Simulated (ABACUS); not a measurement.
# Run report: AlN, single-point calculation at one volume of an equation of state (part 1 of 2)

AlN (P6₃mc, 4 atoms in the cell), computed with Kohn-Sham DFT of a periodic cell, PBEsol, PseudoDojo NC SR 0.4.1 PBEsol standard, no spin polarisation (ABACUS 3.10.1).

The structure derives from an entry of the Crystallography Open Database. It belongs to a series of runs on one base structure; here: volume scaled by 1.0.

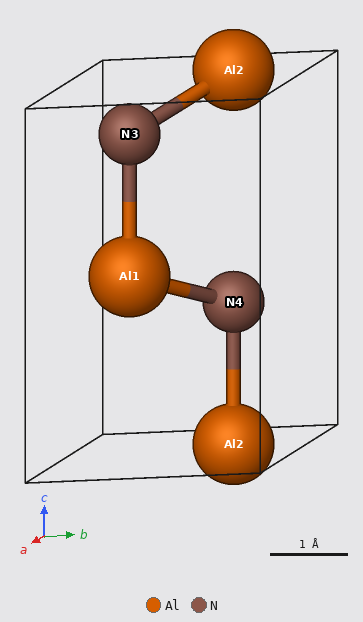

**Figure 1.** The structure as given in the input (ball-and-stick view of the cell of the calculation, seen slightly off an axis; atoms are numbered from 1 in the order of the input). An atom can appear more than once, as a periodic image. Near neighbours in the periodic cell (some may lie outside the picture): Al has 4 N at 1.89 Å; N has 4 Al at 1.89 Å.

### Summary

```csv
quantity,value
outcome,converged
space group (tolerance 0.01 Å),P6₃mc (186)
electrons treated,16
free energy,−694.7048 eV
Fermi energy,8.278 eV
gap on the k-point mesh,4.14 eV
pressure,0.12 GPa
largest force (length of the vector),0.132 eV/Å
hardware,"4 threads of AMD EPYC (Zen 3), 32 GiB of memory available, shared host"
```

### Input file
```
INPUT_PARAMETERS
suffix              AlN
calculation         scf
basis_type          pw
pseudo_dir          ./
symmetry            1
dft_functional      pbesol
ecutwfc             84
pseudo_rcut         7
nspin               1
nbands              12
ks_solver           dav
smearing_method     fd
smearing_sigma      0.00367493
scf_thr             1e-08
scf_nmax            100
mixing_type         broyden
mixing_beta         0.7
cal_force           1
cal_stress          1
kpar                4
```

### File STRU
```
ATOMIC_SPECIES
Al 26.9815 Al.upf
N 14.0070 N.upf

LATTICE_CONSTANT
1.8897261246

LATTICE_VECTORS
3.1130000000 0.0000000000 0.0000000000
-1.5565000000 2.6959370820 0.0000000000
0.0000000000 0.0000000000 4.9810000000

ATOMIC_POSITIONS
Direct

Al
0.0
2
0.6666666667 0.3333333333 0.5000000000 1 1 1
0.3333333333 0.6666666667 0.0000000000 1 1 1

N
0.0
2
0.6666666667 0.3333333333 0.8800000000 1 1 1
0.3333333333 0.6666666667 0.3800000000 1 1 1
```

### File KPT
```
K_POINTS
0
Gamma
10 10 6 0 0 0
```

Run as:
```bash
OMP_NUM_THREADS=1 mpirun -np 4 abacus > log
```

### Log
```
ABACUS v3.10.1

               Atomic-orbital Based Ab-initio Computation at UStc

 ------------------------------------------------------------------------------------

 READING GENERAL INFORMATION
                           global_out_dir = OUT.AlN/
                           global_in_card = INPUT
                               pseudo_dir = ./
                              orbital_dir =
                                    DSIZE = 4
                                    GSIZE = 1

 READING UNITCELL INFORMATION
                                    ntype = 2
                  lattice constant (Bohr) = 1.88973
              lattice constant (Angstrom) = 1

 READING ATOM TYPE 1
                               atom label = Al
                      L=0, number of zeta = 1
                      L=1, number of zeta = 1
                      L=2, number of zeta = 1
             number of atom for this type = 2

 READING ATOM TYPE 2
                               atom label = N
                      L=0, number of zeta = 1
                      L=1, number of zeta = 1
                      L=2, number of zeta = 1
             number of atom for this type = 2

                        TOTAL ATOM NUMBER = 4
DIRECT COORDINATES
    atom                   x                   y                   z     mag                  vx                  vy                  vz
taud_Al1            0.6666666667        0.3333333333        0.5000000000  0.0000        0.0000000000        0.0000000000        0.0000000000
taud_Al2            0.3333333333        0.6666666667        0.0000000000  0.0000        0.0000000000        0.0000000000        0.0000000000
taud_N1            0.6666666667        0.3333333333        0.8800000000  0.0000        0.0000000000        0.0000000000        0.0000000000
taud_N2            0.3333333333        0.6666666667        0.3800000000  0.0000        0.0000000000        0.0000000000        0.0000000000

                          Volume (Bohr^3) = 282.099
                             Volume (A^3) = 41.8028

 Lattice vectors: (Cartesian coordinate: in unit of a_0)
               +3.113                  +0                  +0
              -1.5565            +2.69594                  +0
                   +0                  +0              +4.981
 Reciprocal vectors: (Cartesian coordinate: in unit of 2 pi/a_0)
            +0.321234           +0.185464                  -0
                   -0           +0.370929                  -0
                   +0                  -0           +0.200763
 The esolver type has been set to : ksdft_pw

                PAO radial cut off (Bohr) = 7

 Read in pseudopotential file is Al.upf
                     pseudopotential type = NC
          exchange-correlation functional = PBESOL
                 nonlocal core correction = 1
                        valence electrons = 3
                                     lmax = 2
                           number of zeta = 2
                     number of projectors = 6
                           L of projector = 0
                           L of projector = 0
                           L of projector = 1
                           L of projector = 1
                           L of projector = 2
                           L of projector = 2
                PAO radial cut off (Bohr) = 7

 Read in pseudopotential file is N.upf
                     pseudopotential type = NC
          exchange-correlation functional = PBESOL
                 nonlocal core correction = 1
                        valence electrons = 5
                                     lmax = 1
                           number of zeta = 2
                     number of projectors = 4
                           L of projector = 0
                           L of projector = 0
                           L of projector = 1
                           L of projector = 1
     initial pseudo atomic orbital number = 16

 SETUP THE ELECTRONS NUMBER
            electron number of element Al = 3
      total electron number of element Al = 6
             electron number of element N = 5
       total electron number of element N = 10
            AUTOSET number of electrons:  = 16
                           occupied bands = 8
                                   NBANDS = 12
                                   NLOCAL = 36

 SETUP THE PLANE WAVE BASIS
 energy cutoff for charge/potential (unit:Ry) = 336
            fft grid for charge/potential = [ 36, 36, 60 ]
                        fft grid division = [ 1, 1, 1 ]
        big fft grid for charge/potential = [ 36, 36, 60 ]
                                     nbxx = 77760
                                     nrxx = 77760

 SETUP PLANE WAVES FOR CHARGE/POTENTIAL
                    number of plane waves = 29383
                         number of sticks = 805

 PARALLEL PW FOR CHARGE/POTENTIAL
     PROC   COLUMNS(POT)             PW
        1            805          29383
 --------------- sum -------------------
        1            805          29383
                            number of |g| = 1419
                                  max |g| = 30.3774
                                  min |g| = 0

----------- Double Check Mixing Parameters Begin ------------
mixing_type: broyden
mixing_beta: 0.7
mixing_gg0: 1
mixing_gg0_min: 0.1
mixing_ndim: 8
----------- Double Check Mixing Parameters End ------------

 LATTICE VECTORS: (CARTESIAN COORDINATE: IN UNIT OF A0)
               +3.113                  +0                  +0
              -1.5565            +2.69594                  +0
                   +0                  +0              +4.981
                       right hand lattice = 1
                                   NORM_A = 3.113
                                   NORM_B = 3.113
                                   NORM_C = 4.981
                           ALPHA (DEGREE) = 90
                           BETA  (DEGREE) = 90
                           GAMMA (DEGREE) = 120

 The lattice vectors have been changed (STRU_SIMPLE.cif)

(for optimal symmetric configuration:)
                             BRAVAIS TYPE = 4
                     BRAVAIS LATTICE NAME = 04. Hexagonal cell
                                    ibrav = 4
                                    IBRAV = 4
                                  BRAVAIS = HEXAGONAL CELL
                       LATTICE CONSTANT A = 3.113
                                C/A RATIO = 1.60006
Original cell was already a primitive cell.
                        ROTATION MATRICES = 24
              PURE POINT GROUP OPERATIONS = 6
                   SPACE GROUP OPERATIONS = 12
                                       C2 = 0
                                       C3 = 2
                                       C4 = 0
                                       C6 = 0
                                       S1 = 3
                                       S3 = 0
                                       S4 = 0
                                       S6 = 0
                              POINT GROUP = C_3v
                                       C2 = 1
                                       C3 = 2
                                       C4 = 0
                                       C6 = 2
                                       S1 = 6
                                       S3 = 0
                                       S4 = 0
                                       S6 = 0
               POINT GROUP IN SPACE GROUP = C_6v

 SETUP K-POINTS
                                    nspin = 1
                   Input type of k points = Monkhorst-Pack(Gamma)
                                   nkstot = 600
                       right hand lattice = 1
(for reciprocal lattice: )
                             BRAVAIS TYPE = 4
                     BRAVAIS LATTICE NAME = 04. Hexagonal cell
                                    ibrav = 4
                       right hand lattice = 1
(for k-lattice: )
                             BRAVAIS TYPE = 4
                     BRAVAIS LATTICE NAME = 04. Hexagonal cell
                                    ibrav = 4
                       right hand lattice = 1
                        ROTATION MATRICES = 24
                               nkstot_ibz = 56
K-POINTS REDUCTION ACCORDING TO SYMMETRY
     IBZ    DIRECT_X    DIRECT_Y    DIRECT_Z  WEIGHT  ibz2bz
       1  0.00000000  0.00000000  0.00000000  0.0017       0
       2 -0.10000000  0.10000000  0.00000000  0.0100       1
       3 -0.20000000  0.20000000  0.00000000  0.0100       2
       4 -0.30000000  0.30000000  0.00000000  0.0100       3
       5 -0.40000000  0.40000000  0.00000000  0.0100       4
       6  0.50000000  0.50000000  0.00000000  0.0050       5
       7 -0.10000000  0.20000000  0.00000000  0.0100      11
       8 -0.20000000  0.30000000  0.00000000  0.0200      12
       9 -0.30000000  0.40000000  0.00000000  0.0200      13
      10  0.50000000  0.40000000  0.00000000  0.0200      14
      11 -0.20000000  0.40000000  0.00000000  0.0100      22
      12  0.50000000  0.30000000  0.00000000  0.0200      23
      13  0.40000000  0.40000000  0.00000000  0.0100      24
      14  0.40000000  0.30000000  0.00000000  0.0100      33
      15  0.00000000  0.00000000  0.16666667  0.0033     100
      16 -0.10000000  0.10000000  0.16666667  0.0200     101
      17 -0.20000000  0.20000000  0.16666667  0.0200     102
      18 -0.30000000  0.30000000  0.16666667  0.0200     103
      19 -0.40000000  0.40000000  0.16666667  0.0200     104
      20  0.50000000  0.50000000  0.16666667  0.0100     105
      21 -0.10000000  0.20000000  0.16666667  0.0200     111
      22 -0.20000000  0.30000000  0.16666667  0.0400     112
      23 -0.30000000  0.40000000  0.16666667  0.0400     113
      24  0.50000000  0.40000000  0.16666667  0.0400     114
      25 -0.20000000  0.40000000  0.16666667  0.0200     122
      26  0.50000000  0.30000000  0.16666667  0.0400     123
      27  0.40000000  0.40000000  0.16666667  0.0200     124
      28  0.40000000  0.30000000  0.16666667  0.0200     133
      29  0.00000000  0.00000000  0.33333333  0.0033     200
      30 -0.10000000  0.10000000  0.33333333  0.0200     201
[... 26 further k points ...]

                               nkstot now = 56
[... K-POINTS DIRECT COORDINATES: 56 rows ...]

           k-point number in this process = 14
       minimum distributed K point number = 14
[... stars of the k points ...]

[... K-POINTS CARTESIAN COORDINATES: 14 rows ...]

[... K-POINTS DIRECT COORDINATES: 14 rows ...]

 SETUP PLANE WAVES FOR WAVE FUNCTIONS
     energy cutoff for wavefunc (unit:Ry) = 84
              fft grid for wave functions = [ 36, 36, 60 ]
                    number of plane waves = 5155
                         number of sticks = 253

 PARALLEL PW FOR WAVE FUNCTIONS
     PROC   COLUMNS(POT)             PW
        1            253           5155
 --------------- sum -------------------
        1            253           5155

 SETUP NONLOCAL PSEUDOPOTENTIALS IN PLANE WAVE BASIS
 Al non-local projectors:
 projector 1 L=0
 projector 2 L=0
 projector 3 L=1
 projector 4 L=1
 projector 5 L=2
 projector 6 L=2
 N non-local projectors:
 projector 1 L=0
 projector 2 L=0
 projector 3 L=1
 projector 4 L=1
      TOTAL NUMBER OF NONLOCAL PROJECTORS = 52

 Init Non-Local PseudoPotential table :
 Init Non-Local-Pseudopotential done.

                                     npwx = 3693

 Make real space PAO into reciprocal space.
       max mesh points in Pseudopotential = 701
     dq(describe PAO in reciprocal space) = 0.01
                                    max q = 1104

 number of pseudo atomic orbitals for Al is 2
WARNING: norm of atomic wavefunction # 1 of atomic type Al is 0.99922, renormalized
WARNING: norm of atomic wavefunction # 2 of atomic type Al is 0.98516, renormalized

 number of pseudo atomic orbitals for N is 2
WARNING: norm of atomic wavefunction # 2 of atomic type N is 0.999902, renormalized

 -------------------------------------------
 SELF-CONSISTENT
 -------------------------------------------
                                 init_chg = atomic

 PW ALGORITHM --------------- ION=   1  ELEC=   1--------------------------------

 Density error is 1.09508042394
                          Error Threshold = 0.01
----------------------------------------------------------
     Energy           Rydberg                 eV
```
